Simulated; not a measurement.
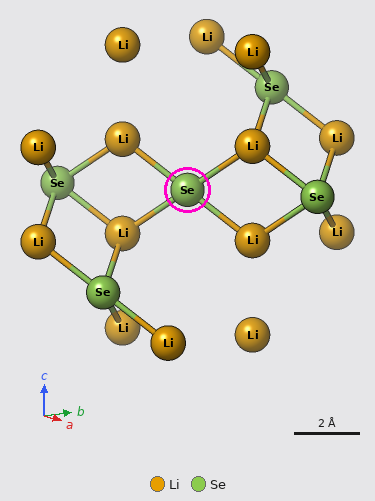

Perfect Li₂Se. A ball-and-stick model of the atoms within 5.4 Å of one point, in a slice 3.4 Å thick across the line of sight, seen from a free direction.

Theory: DFT, PBE, plane-wave PAW, default files, scalar-relativistic. Settings: plane-wave cutoff 420 eV; k-point mesh 3 × 3 × 3; occupations fermi dirac; smearing width 0.01 eV; no spin polarisation. The axes drawn are those of the host's conventional cell.

A selenium atom is replaced by tellurium at the ringed place, in charge state 0. The supercell has 24 sites, and the atoms are relaxed at the host's cell.

**Predict the relaxed surroundings of the defect.**

In the host the Se atom has 8 Li at 2.58 Å; the Te atom ends with 8 Li at 2.67 Å. Of the host's atoms, a lithium atom moves furthest from its site, by 0.09 Å. Relaxing the atoms from the host's sites lowers the energy by 0.18 eV.

The relaxed defect, seen from the same direction:

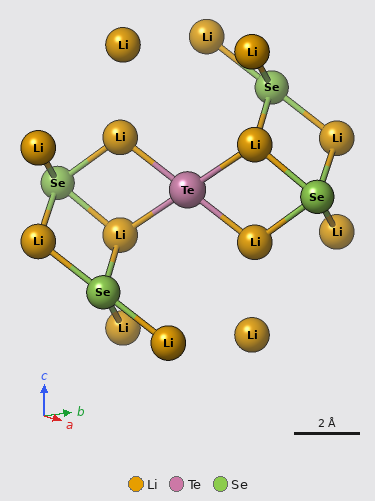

Limits of the set-up: the periodic images lie only 8.4 Å apart, so the values are limited by the cell's size.

The run behind this (24 atoms in its input) took 2 min of wall time on one thread of Arm Neoverse N1, with a peak memory of 0.83 GiB. Launch command: `dft run input.yaml --threads 1 --pin off --max-ram 3072MiB --backend cpu --events-out ev --progress --plain --runs-dir out`. The machine was shared with other jobs. The program was a development build.
